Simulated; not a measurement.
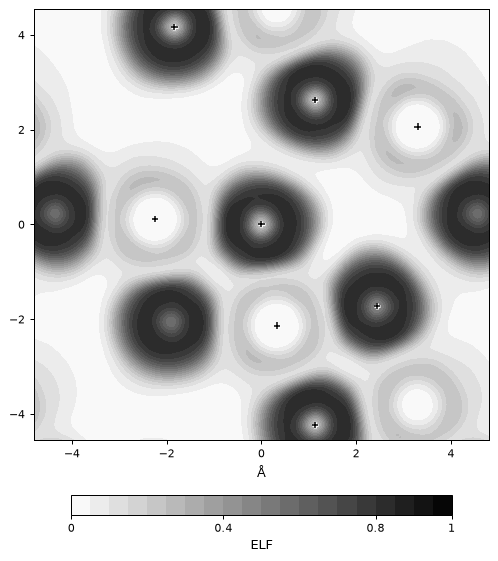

The ELF on a plane through atoms (crosses mark nuclei in the plane).

Computed with DFT PBE, scalar-relativistic, plane waves, PAW.

Candidates:
A. LiHO, a = 3.57 Å, b = 3.57 Å, c = 4.59 Å, α = 90.00°, β = 90.00°, γ = 90.00°. Space group P4/nmm; a cell that goes back to a database of computed crystals (as listed there, or changed since), not necessarily the ambient phase.
B. Mg (slab), a = 3.21 Å, b = 3.21 Å, c = 20.14 Å, α = 90.00°, β = 90.00°, γ = 120.00°. 
C. In$_{2}$O$_{3}$, a = 8.91 Å, b = 8.91 Å, c = 8.91 Å, α = 109.47°, β = 109.47°, γ = 109.47°. Space group Ia-3.

### Which candidate gave the map?

Candidate C: In$_{2}$O$_{3}$ on the (010) plane of the calculation cell, which holds In and O. In–O (2.16 Å): the ELF peaks at about 0.85 in the valence shell of O, 0.6 Å from its nucleus, and is about 0.15 at the midpoint (no localised pair shows between them). In–O (2.24 Å): the ELF peaks at about 0.85 in the valence shell of O, 0.6 Å from its nucleus, and is about 0.15 at the midpoint; no localised pair shows between them.

Wall times: PBE single point (3 atoms), 4 s on one thread; PBE cell relaxation (2 runs, 6 to 40 atoms), 24 to 26 s each on 2 to 8 threads. They ran on Intel Xeon Platinum 8488C (Sapphire Rapids). The times give a sense of scale, and aren't a controlled comparison. The hosts were shared, so the times are rough. The program was a development build.
